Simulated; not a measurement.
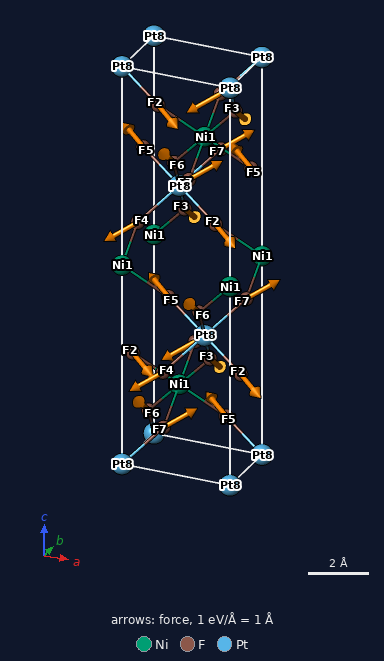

Starting geometry of solid NiPtF₆ (set up in R-3) with the computed forces as orange arrows. A ball-and-stick model of the conventional cell (3 times the calculation's cell), seen slightly off an axis. Lengths and directions refer to the drawn axes.

The start goes back to a measured structure.

Theory: DFT, PAW plane waves, r2SCAN.

Input file:
```yaml
crystal:
  lattice:
    - [2.45204073, 1.41568795, 4.53602666]
    - [-2.45204073, 1.41568795, 4.53602666]
    - [0.0, -2.83137591, 4.53602666]
  atoms:
    - { symbol: Ni, position: [0.5, 0.5, 0.5] }
    - { symbol: F, position: [0.242, 0.627, 0.882] }
    - { symbol: F, position: [0.882, 0.242, 0.627] }
    - { symbol: F, position: [0.627, 0.882, 0.242] }
    - { symbol: F, position: [0.758, 0.373, 0.118] }
    - { symbol: F, position: [0.118, 0.758, 0.373] }
    - { symbol: F, position: [0.373, 0.118, 0.758] }
    - { symbol: Pt, position: [0.0, 0.0, 0.0] }
kpoints:
  mp_grid: { grid: [5, 5, 5], shift: [0, 0, 0] }
magnetization:
  spin_polarized: true
scf:
  occupations: { method: fermi_dirac }
  lower_state_search: "off"
hamiltonian:
  pseudopotentials: { kind: paw }
  xc: r2scan
basis:
  ecutwfc: 500
  fft_grid_basis: typed
relax:
  max_steps: 80
  cell: { p_target: 0.0 }
  f_tol: 0.03
output:
  forces: true
  stress: true
  eigenvalues: true
  bader: true
  populations: true
  elf: true
  write_potential: true
  volumetric_format: npy
  dos:
    e_range: [-12, 8]
    de: 0.05
    projected: { site_lists: { F: [F], Ni: [Ni], Pt: [Pt] } }
  write_density: true
checkpoint:
  read: saved_state
```

Launched with:
```bash
dft run input.yaml --threads 2 --pin off --max-ram 4096MiB --backend cpu --events-out ev --progress --plain --runs-dir out
```

**What follows when this structure is relaxed?**

It isn't relaxed: the largest force vector, on F atoms, is 1.33 eV/Å. The final displacements follow the starting forces only in part (cosine between the two patterns 0.67). The largest moves relative to the cell, 0.12 Å, are those of F2, F3, F4, F5, F6 and F7. F3 goes roughly along [1 1 0]. Pt and Ni stay in place. The drawn cell changes as follows: a = b 4.904 → 4.916 Å (+0.2 %), c 13.608 → 13.634 Å (+0.2 %); the volume changes by +0.7 %. Near-neighbour distances that change, for instance: F2–Pt8 1.890 → 1.951 Å, Ni1–F2 1.948 → 1.982 Å. Bond angles that change, for instance: Ni1–F5–Pt8 141.9° → 135.2°. The space group stays R-3 (No. 148). The energy falls by 44.8 meV per atom in 5 accepted moves (6 points after the start). Largest force component: 1.1 eV/Å at the start, 0.00094 eV/Å at the end. Pressure: 12.27 GPa at the start and −0.01 GPa at the end. At 1 point the geometry stayed and the basis and grid were re-selected for the new cell (energy shift of 0.1 meV per atom at most each time).

Cost: the run behind this (8 atoms in its input) needed 2.6 min (wall time) on 2 threads of Intel Xeon Platinum 8488C (Sapphire Rapids). The host was shared, and the program was a development build.
